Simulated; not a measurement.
Geometry relaxation, with input and output: WS₃ (part 1 of 3)

System: WS₃ (slab, 8 atoms in the cell).
Method: DFT PBEsol, scalar-relativistic, plane waves, PAW, no spin polarisation.

The structure derives from a Materials Project entry. The input holds or restrains some coordinates. It belongs to a series of runs on one base structure; here: clean slab, lower half held.

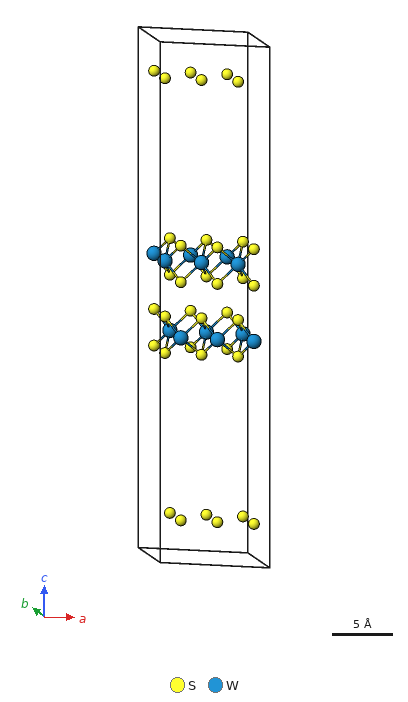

Fig. 1: The starting structure (ball-and-stick view of the 3 × 2 repeat of the cell, with the vacuum cut short, seen slightly off an axis). An atom can appear more than once, as a periodic image.

**Input**
```yaml
crystal:
  lattice:
    - [3.1458813978, 0.0, 0.0]
    - [-1.5729406989, 2.7244132078, 0.0]
    - [0.0, 0.0, 54.6582980196]
  atoms:
    - { symbol: S, position: [0.6666666667, 0.3333333333, 0.1555116114] }
    - { symbol: S, position: [0.3333333333, 0.6666666667, 0.4133103626] }
    - { symbol: W, position: [0.6666666667, 0.3333333333, 0.4419738534] }
    - { symbol: S, position: [0.3333333333, 0.6666666667, 0.4706586234] }
    - { symbol: S, position: [0.6666666667, 0.3333333333, 0.5293413766] }
    - { symbol: W, position: [0.3333333333, 0.6666666667, 0.5580261466] }
    - { symbol: S, position: [0.6666666667, 0.3333333333, 0.5866896374] }
    - { symbol: S, position: [0.3333333333, 0.6666666667, 0.8444883886] }
basis:
  ecutwfc: 420
kpoints:
  mp_grid: { grid: [9, 9, 1] }
hamiltonian:
  xc: pbesol
scf:
  occupations: { method: gaussian, width: 0.05 }
output:
  forces: true
  eigenvalues: true
  write_density: true
  write_potential: true
  elf: true
  volumetric_format: npy
relax:
  adjacent_minimum: "off"
  f_tol: 0.03
  max_steps: 70
  constraints: [{ sites: [0, 1, 2, 3] }]
efield:
  axis: 3
  dipole_correction: true
  ramp_width: 0.04
```

Launched with:
```bash
dft run input.yaml --threads 2 --pin off --max-ram 5120MiB --backend cpu --events-out ev --progress --plain --runs-dir out
```

**The program's output**
```
Engine: dft, x86_64-unknown-linux-gnu
Pseudopotentials: kind: paw
Pseudopotential: S, paw, valence charge 6, recommended cutoff 420 eV (normal), S.paw
Pseudopotential: W, paw, valence charge 14, recommended cutoff 420 eV (normal), W.paw
Functional definition: PBEsol
  exchange = pbesol_x
  correlation = pbesol_c
Crystal: 8 atoms, lattice volume = 468.459 Å³
Basis set: ecut = 420 eV, 9075 PW (Γ), exchange–correlation on 48×48×750 points (8 copies of the dense FFT grid, shifted against one another)
Bands: 40, of which v1, the nominal top of the filled ones, is band 32 counted from 1 (31 counted from 0)
Symmetry: 6 space group operations
k-points: 12 of 81 (time reversal used)
Non-local potential: S, projectors of the file, l = 0: 2, l = 1: 2, l = 2: 2
Non-local potential: W, projectors of the file, l = 0: 3, l = 1: 2, l = 2: 2, l = 3: 1
PAW form: soft (Blöchl's): semilocal exchange-correlation on the pseudo side does not see the compensation charge
PAW frozen core: S, regenerated for the run's functional, and the local potential with it (the file was generated under x = pbe(κ = 0.804, μ = 0.2195149727645171), c = pbe(β = 0.06672455060314922))
PAW frozen core: W, regenerated for the run's functional, and the local potential with it (the file was generated under x = pbe(κ = 0.804, μ = 0.2195149727645171), c = pbe(β = 0.06672455060314922))
PAW one-centre angular grid: S, 110 points (default); XC on 64 Gauss nodes
PAW one-centre angular grid: W, 590 points (default); XC on 64 Gauss nodes
Initial density: superposition of atomic densities (neutral atoms: chi_scale 0, normalization atom), corrected by the library's trained network
Initial wavefunctions: pseudopotential atomic-orbital guess
Functional: x = pbesol(κ = 0.804, μ = 0.12345679012345678), c = pbesol(β = 0.046)
SCF iter   1: F=—  HF=-25824.748482 eV  |F-HF|=—  |Δ(HF+E_count)|=         —  Δρ=1.84e-2  dr2=1.81e2  ethr=1.77e-3  p=0.000 e·Å  D=3.30e-13 V/Å  ΔV_dip=-0.00 eV  dr2_dipole=7.02e-8  V_vac-E_F(+/−)=6.63/6.63 eV  ⟨swp⟩=7.3  Hψ=2297  notcnv=0  defer=4
efield: sawtooth ramp at fractional position 0.9800 (placed from the atoms, in the widest stretch of the axis that holds none; the zero of the levels goes with the place), width 0.0400; the density the first Hamiltonian is built on has a dipole p = 0.000 e·Å; the dipole correction subtracts the counter field D = 3.30e-13 V/Å, which shifts the + side's vacuum level by -0.00 eV against the − side's; the planar-averaged density in the ramp window peaks in size at 1.2e-5 e/Å³
preconditioner: auto → LDOS  [metal: Δε(μ)=0.038 eV  Ē_g=7.710 eV  σ=0.050 eV  W_gap=0.38  n_scr=34 (ndim 8)  ℏωp=11.9 eV  f_vac=0.619  D(μ)=3.20/eV (n_scr^D=18)  β→1.0]
SCF iter   2: F=—  HF=-28088.689655 eV  |F-HF|=—  |Δ(HF+E_count)|=    2.26e3  Δρ=1.65e-1  dr2=1.38e4  ethr=1.77e-3  p=-0.014 e·Å  D=-5.58e-3 V/Å  ΔV_dip=0.31 eV  dr2_dipole=1.06e-4  V_vac-E_F(+/−)=193.92/193.61 eV  ⟨swp⟩=19.2  Hψ=5129  notcnv=0  defer=71  recentre
SCF iter   3: F=—  HF=-25947.960240 eV  |F-HF|=—  |Δ(HF+E_count)|=    2.14e3  Δρ=1.51e-1  dr2=1.14e4  ethr=1.77e-3  p=-0.001 e·Å  D=-2.08e-4 V/Å  ΔV_dip=0.01 eV  dr2_dipole=2.01e-7  V_vac-E_F(+/−)=21.41/21.39 eV  ⟨swp⟩=8.2  Hψ=1574  notcnv=0  defer=25
SCF iter   4: F=—  HF=-25881.608739 eV  |F-HF|=—  |Δ(HF+E_count)|=    6.64e1  Δρ=1.02e-1  dr2=5.45e3  ethr=1.77e-3  p=-0.000 e·Å  D=-1.92e-4 V/Å  ΔV_dip=0.01 eV  dr2_dipole=3.93e-7  V_vac-E_F(+/−)=15.50/15.49 eV  ⟨swp⟩=2.8  Hψ=615  notcnv=0  defer=33
SCF iter   5: F=—  HF=-25951.920388 eV  |F-HF|=—  |Δ(HF+E_count)|=    7.03e1  Δρ=1.52e-1  dr2=1.14e4  ethr=1.77e-3  p=-0.001 e·Å  D=-4.34e-4 V/Å  ΔV_dip=0.02 eV  dr2_dipole=9.23e-7  V_vac-E_F(+/−)=21.52/21.50 eV  ⟨swp⟩=5.8  Hψ=918  notcnv=0  defer=26
SCF iter   6: F=—  HF=-25961.006594 eV  |F-HF|=—  |Δ(HF+E_count)|=    9.09e0  Δρ=1.54e-1  dr2=1.14e4  ethr=1.77e-3  p=-0.003 e·Å  D=-1.34e-3 V/Å  ΔV_dip=0.07 eV  dr2_dipole=1.30e-5  V_vac-E_F(+/−)=21.63/21.56 eV  ⟨swp⟩=2.8  Hψ=769  notcnv=0  defer=31
SCF iter   7: F=—  HF=-25829.235350 eV  |F-HF|=—  |Δ(HF+E_count)|=    1.32e2  Δρ=1.05e-1  dr2=5.14e3  ethr=1.77e-3  p=-0.003 e·Å  D=-9.92e-4 V/Å  ΔV_dip=0.05 eV  dr2_dipole=1.96e-5  V_vac-E_F(+/−)=8.41/8.36 eV  ⟨swp⟩=4.6  Hψ=995  notcnv=0  defer=32
SCF iter   8: F=—  HF=-25883.963307 eV  |F-HF|=—  |Δ(HF+E_count)|=    5.47e1  Δρ=1.12e-1  dr2=6.26e3  ethr=1.77e-3  p=-0.003 e·Å  D=-1.20e-3 V/Å  ΔV_dip=0.07 eV  dr2_dipole=6.05e-6  V_vac-E_F(+/−)=15.22/15.15 eV  ⟨swp⟩=4.2  Hψ=711  notcnv=0  defer=28
SCF iter   9: F=—  HF=-25877.054300 eV  |F-HF|=—  |Δ(HF+E_count)|=    6.91e0  Δρ=1.12e-1  dr2=6.25e3  ethr=1.77e-3  p=0.001 e·Å  D=4.97e-4 V/Å  ΔV_dip=-0.03 eV  dr2_dipole=2.67e-8  V_vac-E_F(+/−)=14.02/14.04 eV  ⟨swp⟩=1.5  Hψ=576  notcnv=0  defer=22
SCF iter  10: F=—  HF=-25850.738617 eV  |F-HF|=—  |Δ(HF+E_count)|=    2.63e1  Δρ=5.47e-2  dr2=2.40e3  ethr=1.77e-3  p=0.011 e·Å  D=4.32e-3 V/Å  ΔV_dip=-0.24 eV  dr2_dipole=8.14e0  V_vac-E_F(+/−)=-0.99/-0.76 eV  ⟨swp⟩=16.3  Hψ=4016  notcnv=0  defer=14
SCF iter  11: F=—  HF=-25830.019164 eV  |F-HF|=—  |Δ(HF+E_count)|=    2.07e1  Δρ=4.58e-2  dr2=1.10e3  ethr=1.77e-3  p=0.008 e·Å  D=3.04e-3 V/Å  ΔV_dip=-0.17 eV  dr2_dipole=1.43e0  V_vac-E_F(+/−)=3.83/4.00 eV  ⟨swp⟩=2.5  Hψ=740  notcnv=0  defer=16
SCF iter  12: F=—  HF=-25824.019553 eV  |F-HF|=—  |Δ(HF+E_count)|=    6.00e0  Δρ=1.25e-2  dr2=8.65e0  ethr=1.77e-3  p=0.006 e·Å  D=2.29e-3 V/Å  ΔV_dip=-0.13 eV  dr2_dipole=1.86e1  V_vac-E_F(+/−)=5.96/6.09 eV  ⟨swp⟩=2.2  Hψ=637  notcnv=0  defer=15
SCF iter  13: F=—  HF=-25824.060889 eV  |F-HF|=—  |Δ(HF+E_count)|=   4.13e-2  Δρ=1.31e-2  dr2=7.70e0  ethr=1.77e-3  p=0.006 e·Å  D=2.13e-3 V/Å  ΔV_dip=-0.12 eV  dr2_dipole=1.61e1  V_vac-E_F(+/−)=5.87/5.99 eV  ⟨swp⟩=1.2  Hψ=579  notcnv=0  defer=10
SCF iter  14: F=—  HF=-25823.972751 eV  |F-HF|=—  |Δ(HF+E_count)|=   8.81e-2  Δρ=1.16e-2  dr2=9.04e0  ethr=1.77e-3  p=0.007 e·Å  D=2.59e-3 V/Å  ΔV_dip=-0.14 eV  dr2_dipole=1.99e1  V_vac-E_F(+/−)=6.04/6.18 eV  ⟨swp⟩=1.0  Hψ=486  notcnv=0  defer=11
SCF iter  15: F=—  HF=-25823.899722 eV  |F-HF|=—  |Δ(HF+E_count)|=   7.30e-2  Δρ=9.00e-3  dr2=5.21e0  ethr=1.77e-3  p=0.013 e·Å  D=5.00e-3 V/Å  ΔV_dip=-0.27 eV  dr2_dipole=1.13e1  V_vac-E_F(+/−)=5.67/5.93 eV  ⟨swp⟩=1.0  Hψ=542  notcnv=0  defer=15
SCF iter  16: F=—  HF=-25823.952503 eV  |F-HF|=—  |Δ(HF+E_count)|=   5.28e-2  Δρ=6.89e-3  dr2=1.02e1  ethr=1.77e-3  p=0.020 e·Å  D=7.54e-3 V/Å  ΔV_dip=-0.41 eV  dr2_dipole=1.36e0  V_vac-E_F(+/−)=5.38/5.78 eV  ⟨swp⟩=1.7  Hψ=517  notcnv=0  defer=15
SCF iter  17: F=—  HF=-25823.905580 eV  |F-HF|=—  |Δ(HF+E_count)|=   4.69e-2  Δρ=6.17e-3  dr2=7.18e0  ethr=1.77e-3  p=0.021 e·Å  D=8.20e-3 V/Å  ΔV_dip=-0.45 eV  dr2_dipole=3.78e0  V_vac-E_F(+/−)=5.49/5.92 eV  ⟨swp⟩=1.0  Hψ=542  notcnv=0  defer=20
SCF iter  18: F=—  HF=-25823.831795 eV  |F-HF|=—  |Δ(HF+E_count)|=   7.38e-2  Δρ=5.89e-3  dr2=3.14e-1  ethr=1.77e-3  p=0.020 e·Å  D=7.70e-3 V/Å  ΔV_dip=-0.42 eV  dr2_dipole=3.75e-2  V_vac-E_F(+/−)=5.50/5.91 eV  ⟨swp⟩=1.0  Hψ=444  notcnv=0  defer=20
SCF iter  19: F=—  HF=-25823.799485 eV  |F-HF|=—  |Δ(HF+E_count)|=   3.23e-2  Δρ=3.77e-3  dr2=2.99e-1  ethr=4.91e-4  p=0.016 e·Å  D=6.03e-3 V/Å  ΔV_dip=-0.33 eV  dr2_dipole=4.03e-1  V_vac-E_F(+/−)=5.99/6.32 eV  ⟨swp⟩=1.2  Hψ=582  notcnv=0  defer=29
SCF iter  20: F=—  HF=-25823.798887 eV  |F-HF|=—  |Δ(HF+E_count)|=   5.99e-4  Δρ=3.22e-3  dr2=1.12e-1  ethr=4.67e-4  p=0.011 e·Å  D=4.41e-3 V/Å  ΔV_dip=-0.24 eV  dr2_dipole=1.22e-2  V_vac-E_F(+/−)=6.47/6.71 eV  ⟨swp⟩=1.8  Hψ=544  notcnv=0  defer=22
SCF iter  21: F=—  HF=-25823.798238 eV  |F-HF|=—  |Δ(HF+E_count)|=   6.49e-4  Δρ=2.18e-3  dr2=8.16e-2  ethr=1.74e-4  p=0.010 e·Å  D=3.70e-3 V/Å  ΔV_dip=-0.20 eV  dr2_dipole=2.57e-3  V_vac-E_F(+/−)=6.58/6.77 eV  ⟨swp⟩=1.5  Hψ=586  notcnv=0  defer=23
SCF iter  22: F=—  HF=-25823.799404 eV  |F-HF|=—  |Δ(HF+E_count)|=   1.17e-3  Δρ=1.52e-3  dr2=1.52e-1  ethr=1.28e-4  p=0.007 e·Å  D=2.71e-3 V/Å  ΔV_dip=-0.15 eV  dr2_dipole=8.37e-5  V_vac-E_F(+/−)=6.71/6.86 eV  ⟨swp⟩=1.4  Hψ=473  notcnv=0  defer=23
SCF iter  23: F=—  HF=-25823.829238 eV  |F-HF|=—  |Δ(HF+E_count)|=   2.98e-2  Δρ=5.20e-3  dr2=1.18e1  ethr=1.28e-4  p=0.004 e·Å  D=1.64e-3 V/Å  ΔV_dip=-0.09 eV  dr2_dipole=4.44e-4  V_vac-E_F(+/−)=6.93/7.02 eV  ⟨swp⟩=1.0  Hψ=453  notcnv=0  defer=23  recentre
SCF iter  24: F=—  HF=-25823.824592 eV  |F-HF|=—  |Δ(HF+E_count)|=   4.65e-3  Δρ=4.97e-3  dr2=1.08e1  ethr=1.28e-4  p=0.003 e·Å  D=1.12e-3 V/Å  ΔV_dip=-0.06 eV  dr2_dipole=1.19e-6  V_vac-E_F(+/−)=6.98/7.04 eV  ⟨swp⟩=1.8  Hψ=590  notcnv=0  defer=17
SCF iter  25: F=—  HF=-25823.853763 eV  |F-HF|=—  |Δ(HF+E_count)|=   2.92e-2  Δρ=5.57e-3  dr2=1.42e1  ethr=1.28e-4  p=0.001 e·Å  D=2.41e-4 V/Å  ΔV_dip=-0.01 eV  dr2_dipole=8.04e-4  V_vac-E_F(+/−)=7.08/7.09 eV  ⟨swp⟩=1.0  Hψ=460  notcnv=0  defer=17
SCF iter  26: F=—  HF=-25823.884386 eV  |F-HF|=—  |Δ(HF+E_count)|=   3.06e-2  Δρ=6.56e-3  dr2=2.01e1  ethr=1.28e-4  p=0.000 e·Å  D=2.27e-5 V/Å  ΔV_dip=-0.00 eV  dr2_dipole=4.57e-4  V_vac-E_F(+/−)=7.09/7.09 eV  ⟨swp⟩=1.0  Hψ=460  notcnv=0  defer=17
SCF iter  27: F=—  HF=-25823.868013 eV  |F-HF|=—  |Δ(HF+E_count)|=   1.64e-2  Δρ=5.90e-3  dr2=1.60e1  ethr=1.28e-4  p=0.000 e·Å  D=2.51e-5 V/Å  ΔV_dip=-0.00 eV  dr2_dipole=1.68e-4  V_vac-E_F(+/−)=7.07/7.07 eV  ⟨swp⟩=1.1  Hψ=461  notcnv=0  defer=17
SCF iter  28: F=—  HF=-25823.810071 eV  |F-HF|=—  |Δ(HF+E_count)|=   5.79e-2  Δρ=3.32e-3  dr2=4.93e0  ethr=1.28e-4  p=0.000 e·Å  D=9.73e-6 V/Å  ΔV_dip=-0.00 eV  dr2_dipole=4.19e-4  V_vac-E_F(+/−)=7.03/7.03 eV  ⟨swp⟩=1.1  Hψ=499  notcnv=0  defer=18
SCF iter  29: F=—  HF=-25823.798045 eV  |F-HF|=—  |Δ(HF+E_count)|=   1.20e-2  Δρ=5.03e-4  dr2=5.88e-2  ethr=1.28e-4  p=-0.000 e·Å  D=-6.62e-5 V/Å  ΔV_dip=0.00 eV  dr2_dipole=5.09e-5  V_vac-E_F(+/−)=7.00/7.00 eV  ⟨swp⟩=1.2  Hψ=541  notcnv=0  defer=18
SCF iter  30: F=—  HF=-25823.796656 eV  |F-HF|=—  |Δ(HF+E_count)|=   1.39e-3  Δρ=4.08e-4  dr2=5.10e-2  ethr=9.19e-5  p=-0.000 e·Å  D=-6.39e-5 V/Å  ΔV_dip=0.00 eV  dr2_dipole=2.00e-3  V_vac-E_F(+/−)=7.02/7.01 eV  ⟨swp⟩=1.1  Hψ=487  notcnv=0  defer=18
SCF iter  31: F=—  HF=-25823.796423 eV  |F-HF|=—  |Δ(HF+E_count)|=   2.33e-4  Δρ=3.40e-4  dr2=4.57e-2  ethr=7.97e-5  p=-0.000 e·Å  D=-6.88e-5 V/Å  ΔV_dip=0.00 eV  dr2_dipole=9.37e-5  V_vac-E_F(+/−)=7.02/7.01 eV  ⟨swp⟩=1.0  Hψ=492  notcnv=0  defer=18
SCF iter  32: F=—  HF=-25823.795775 eV  |F-HF|=—  |Δ(HF+E_count)|=   6.48e-4  Δρ=3.27e-4  dr2=4.53e-2  ethr=7.14e-5  p=-0.000 e·Å  D=-6.23e-5 V/Å  ΔV_dip=0.00 eV  dr2_dipole=1.07e-4  V_vac-E_F(+/−)=7.02/7.02 eV  ⟨swp⟩=1.0  Hψ=461  notcnv=0  defer=18
SCF iter  33: F=—  HF=-25823.795087 eV  |F-HF|=—  |Δ(HF+E_count)|=   6.89e-4  Δρ=3.26e-4  dr2=4.54e-2  ethr=7.08e-5  p=-0.000 e·Å  D=-4.55e-5 V/Å  ΔV_dip=0.00 eV  dr2_dipole=1.40e-6  V_vac-E_F(+/−)=7.02/7.02 eV  ⟨swp⟩=1.2  Hψ=471  notcnv=0  defer=18
SCF iter  34: F=—  HF=-25823.794756 eV  |F-HF|=—  |Δ(HF+E_count)|=   3.31e-4  Δρ=3.13e-4  dr2=4.41e-2  ethr=7.08e-5  p=-0.000 e·Å  D=-4.44e-5 V/Å  ΔV_dip=0.00 eV  dr2_dipole=2.01e-5  V_vac-E_F(+/−)=7.03/7.02 eV  ⟨swp⟩=1.1  Hψ=463  notcnv=0  defer=18
SCF iter  35: F=—  HF=-25823.793685 eV  |F-HF|=—  |Δ(HF+E_count)|=   1.07e-3  Δρ=3.03e-4  dr2=4.27e-2  ethr=6.89e-5  p=-0.000 e·Å  D=-3.24e-5 V/Å  ΔV_dip=0.00 eV  dr2_dipole=1.87e-6  V_vac-E_F(+/−)=7.03/7.03 eV  ⟨swp⟩=1.2  Hψ=463  notcnv=0  defer=18
SCF iter  36: F=—  HF=-25823.792441 eV  |F-HF|=—  |Δ(HF+E_count)|=   1.24e-3  Δρ=2.91e-4  dr2=4.12e-2  ethr=6.67e-5  p=-0.000 e·Å  D=-2.50e-5 V/Å  ΔV_dip=0.00 eV  dr2_dipole=1.66e-7  V_vac-E_F(+/−)=7.03/7.03 eV  ⟨swp⟩=1.1  Hψ=462  notcnv=0  defer=18
SCF iter  37: F=—  HF=-25823.791947 eV  |F-HF|=—  |Δ(HF+E_count)|=   4.94e-4  Δρ=3.35e-4  dr2=3.95e-2  ethr=6.44e-5  p=-0.000 e·Å  D=-7.23e-5 V/Å  ΔV_dip=0.00 eV  dr2_dipole=2.41e-4  V_vac-E_F(+/−)=7.03/7.02 eV  ⟨swp⟩=1.0  Hψ=557  notcnv=0  defer=18
SCF iter  38: F=—  HF=-25823.787664 eV  |F-HF|=—  |Δ(HF+E_count)|=   4.28e-3  Δρ=3.91e-4  dr2=3.28e-2  ethr=6.17e-5  p=-0.000 e·Å  D=-5.47e-5 V/Å  ΔV_dip=0.00 eV  dr2_dipole=6.83e-4  V_vac-E_F(+/−)=7.03/7.02 eV  ⟨swp⟩=1.2  Hψ=472  notcnv=0  defer=16
SCF iter  39: F=—  HF=-25823.782740 eV  |F-HF|=—  |Δ(HF+E_count)|=   4.92e-3  Δρ=5.16e-4  dr2=2.80e-2  ethr=5.12e-5  p=0.000 e·Å  D=5.33e-5 V/Å  ΔV_dip=-0.00 eV  dr2_dipole=2.35e-3  V_vac-E_F(+/−)=7.04/7.04 eV  ⟨swp⟩=1.2  Hψ=575  notcnv=0  defer=12
SCF iter  40: F=—  HF=-25823.770084 eV  |F-HF|=—  |Δ(HF+E_count)|=   1.27e-2  Δρ=3.82e-4  dr2=1.32e-2  ethr=4.37e-5  p=0.000 e·Å  D=1.49e-4 V/Å  ΔV_dip=-0.01 eV  dr2_dipole=3.87e-3  V_vac-E_F(+/−)=7.05/7.06 eV  ⟨swp⟩=1.1  Hψ=468  notcnv=0  defer=12
SCF iter  41: F=—  HF=-25824.537409 eV  |F-HF|=—  |Δ(HF+E_count)|=   7.67e-1  Δρ=1.92e-2  dr2=1.81e2  ethr=2.07e-5  p=0.000 e·Å  D=1.87e-4 V/Å  ΔV_dip=-0.01 eV  dr2_dipole=1.29e-3  V_vac-E_F(+/−)=6.71/6.72 eV  ⟨swp⟩=2.0  Hψ=647  notcnv=0  defer=12
SCF iter  42: F=—  HF=-25824.506197 eV  |F-HF|=—  |Δ(HF+E_count)|=   3.12e-2  Δρ=1.92e-2  dr2=1.81e2  ethr=2.07e-5  p=0.002 e·Å  D=8.10e-4 V/Å  ΔV_dip=-0.04 eV  dr2_dipole=1.53e-3  V_vac-E_F(+/−)=6.71/6.76 eV  ⟨swp⟩=1.1  Hψ=575  notcnv=0  defer=12
SCF iter  43: F=—  HF=-25824.400820 eV  |F-HF|=—  |Δ(HF+E_count)|=   1.05e-1  Δρ=1.90e-2  dr2=1.77e2  ethr=2.07e-5  p=0.001 e·Å  D=4.48e-4 V/Å  ΔV_dip=-0.02 eV  dr2_dipole=6.25e-3  V_vac-E_F(+/−)=6.79/6.82 eV  ⟨swp⟩=1.0  Hψ=442  notcnv=0  defer=12
SCF iter  44: F=—  HF=-25823.783311 eV  |F-HF|=—  |Δ(HF+E_count)|=   6.18e-1  Δρ=5.42e-4  dr2=8.93e-2  ethr=2.07e-5  p=-0.000 e·Å  D=-8.38e-5 V/Å  ΔV_dip=0.00 eV  dr2_dipole=1.44e-1  V_vac-E_F(+/−)=7.04/7.03 eV  ⟨swp⟩=2.0  Hψ=630  notcnv=0  defer=12
SCF iter  45: F=—  HF=-25823.779683 eV  |F-HF|=—  |Δ(HF+E_count)|=   3.63e-3  Δρ=2.71e-4  dr2=2.79e-2  ethr=2.07e-5  p=0.000 e·Å  D=1.71e-5 V/Å  ΔV_dip=-0.00 eV  dr2_dipole=1.25e-3  V_vac-E_F(+/−)=7.03/7.03 eV  ⟨swp⟩=1.1  Hψ=577  notcnv=0  defer=12
SCF iter  46: F=—  HF=-25823.774172 eV  |F-HF|=—  |Δ(HF+E_count)|=   5.51e-3  Δρ=1.75e-4  dr2=1.92e-2  ethr=2.07e-5  p=0.000 e·Å  D=1.66e-5 V/Å  ΔV_dip=-0.00 eV  dr2_dipole=4.44e-6  V_vac-E_F(+/−)=7.03/7.03 eV  ⟨swp⟩=1.2  Hψ=460  notcnv=0  defer=12
SCF iter  47: F=—  HF=-25823.776754 eV  |F-HF|=—  |Δ(HF+E_count)|=   2.58e-3  Δρ=3.04e-4  dr2=2.19e-2  ethr=2.07e-5  p=0.000 e·Å  D=6.66e-7 V/Å  ΔV_dip=-0.00 eV  dr2_dipole=8.86e-6  V_vac-E_F(+/−)=7.03/7.03 eV  ⟨swp⟩=1.0  Hψ=576  notcnv=0  defer=12
SCF iter  48: F=—  HF=-25823.775589 eV  |F-HF|=—  |Δ(HF+E_count)|=   1.16e-3  Δρ=1.90e-4  dr2=2.03e-2  ethr=2.07e-5  p=0.000 e·Å  D=4.74e-6 V/Å  ΔV_dip=-0.00 eV  dr2_dipole=5.84e-6  V_vac-E_F(+/−)=7.03/7.03 eV  ⟨swp⟩=1.0  Hψ=451  notcnv=0  defer=12
SCF iter  49: F=—  HF=-25823.775131 eV  |F-HF|=—  |Δ(HF+E_count)|=   4.58e-4  Δρ=1.89e-4  dr2=2.05e-2  ethr=2.07e-5  p=0.000 e·Å  D=9.08e-6 V/Å  ΔV_dip=-0.00 eV  dr2_dipole=1.05e-4  V_vac-E_F(+/−)=7.03/7.03 eV  ⟨swp⟩=1.0  Hψ=451  notcnv=0  defer=12
SCF iter  50: F=—  HF=-25823.775191 eV  |F-HF|=—  |Δ(HF+E_count)|=   5.95e-5  Δρ=1.95e-4  dr2=2.05e-2  ethr=2.07e-5  p=0.000 e·Å  D=3.69e-6 V/Å  ΔV_dip=-0.00 eV  dr2_dipole=1.59e-4  V_vac-E_F(+/−)=7.02/7.02 eV  ⟨swp⟩=1.0  Hψ=451  notcnv=0  defer=12
SCF iter  51: F=—  HF=-25823.774355 eV  |F-HF|=—  |Δ(HF+E_count)|=   8.35e-4  Δρ=1.96e-4  dr2=1.91e-2  ethr=2.07e-5  p=0.000 e·Å  D=3.27e-6 V/Å  ΔV_dip=-0.00 eV  dr2_dipole=2.91e-6  V_vac-E_F(+/−)=7.02/7.02 eV  ⟨swp⟩=1.0  Hψ=458  notcnv=0  defer=12
SCF iter  52: F=—  HF=-25823.772161 eV  |F-HF|=—  |Δ(HF+E_count)|=   2.19e-3  Δρ=1.97e-4  dr2=1.57e-2  ethr=2.07e-5  p=0.000 e·Å  D=2.71e-5 V/Å  ΔV_dip=-0.00 eV  dr2_dipole=1.74e-6  V_vac-E_F(+/−)=7.02/7.03 eV  ⟨swp⟩=1.0  Hψ=451  notcnv=0  defer=12
```

Run time: a run of the PBEsol relaxation behind this (8 atoms in its input) took 1.7 min of wall time on 2 threads of Intel Xeon at 2.5 GHz (Skylake/Cascade Lake), with a peak memory of 0.73 GiB. The host was shared, and the program was a development build.
